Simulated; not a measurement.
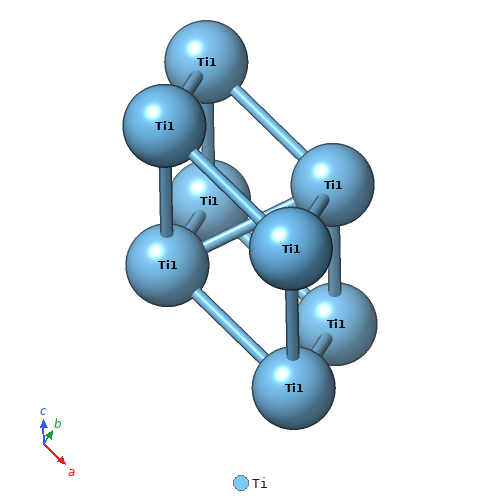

The system is Ti (Im-3m, No. 229; 1 atom in the cell); the picture shows the reference structure. The energy is mapped over volume and the cell's shape. Coordinates scanned: (1) volume per atom; (2) c/a of the conventional cell. Nothing is relaxed (symmetry fixes all fractional coordinates). The scan uses a 7 × 9 grid. Points are written as (first, second). All energies are given in meV/atom relative to the lowest grid point. The calculation used DFT PBEsol, scalar-relativistic, plane waves, PAW. Settings: cutoff 520 eV, k-mesh 22×22×22, gaussian smearing 0.15 eV, no spin polarisation.

Its coordinates:

```yaml
crystal:
  lattice:
    - [-1.60495, 1.60495, 1.60495]
    - [1.60495, -1.60495, 1.60495]
    - [1.60495, 1.60495, -1.60495]
  atoms:
    - { symbol: Ti, position: [0.00000, 0.00000, 0.00000] }
```

The input of one point:

```yaml
crystal:
  lattice:
    - [-1.4170105461, 1.4170105461, 2.0589163235]
    - [1.4170105461, -1.4170105461, 2.0589163235]
    - [1.4170105461, 1.4170105461, -2.0589163235]
  atoms:
    - { symbol: Ti, position: [0.0, 0.0, 0.0] }
basis:
  ecutwfc: 520.0
kpoints:
  mp_grid: { grid: [22, 22, 22] }
hamiltonian:
  xc: pbesol
  pseudopotentials: { kind: paw, paw: { folder: soft_1 } }
scf:
  occupations: { method: gaussian, width: 0.15 }
output:
  forces: true
  stress: true
  eigenvalues: true
```

Range: volume per atom from 13.89 to 19.18 Å³; c/a of the conventional cell from 0.861 to 1.566.

### What landscape does the calculation give?

The lowest grid point is at (16.54 Å³, 1.453). The reference structure, at (16.54 Å³, 1.000) [bcc], is a saddle of this map. The energy also falls towards the edge at (16.54 Å³, 0.861) (30 meV/atom above the lowest), where a further well may lie outside the range. The highest grid point, (13.89 Å³, 1.000) [bcc], lies 234 meV/atom above the lowest. The reference (Im-3m) is not the lowest structure on this map: the low region lies near c/a = 1.41, the fcc structure.

```tsv
c/a of the conventional cell ↓, volume per atom →	13.89	14.77	15.65	16.54	17.42	18.30	19.18
1.566	223	101	34	10	21	60	120
1.453	217	93	24	0	10	48	108
1.348	218	94	26	2	12	50	110
1.251	227	105	38	15	26	64	124
1.161	234	116	52	30	43	82	143
1.078	234	120	59	40	55	95	157
1.000	234	121	61	43	59	100	163
0.928	231	118	57	38	53	94	156
0.861	220	107	48	30	45	86	148
```

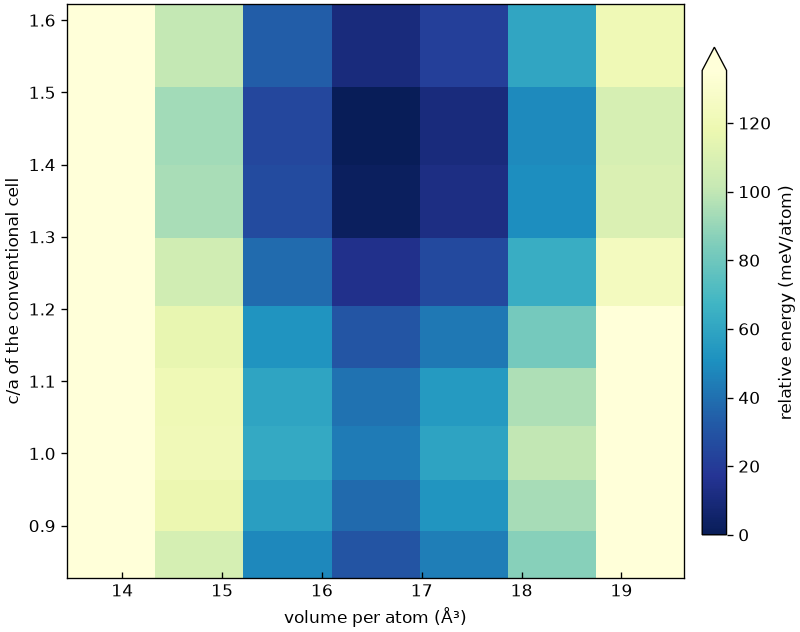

Drawn: one coloured cell a grid point, one colour for all values above the top of the scale.

The whole map (63 points run) took 19 min on 1 thread of Arm Neoverse N1, with other jobs on the host.
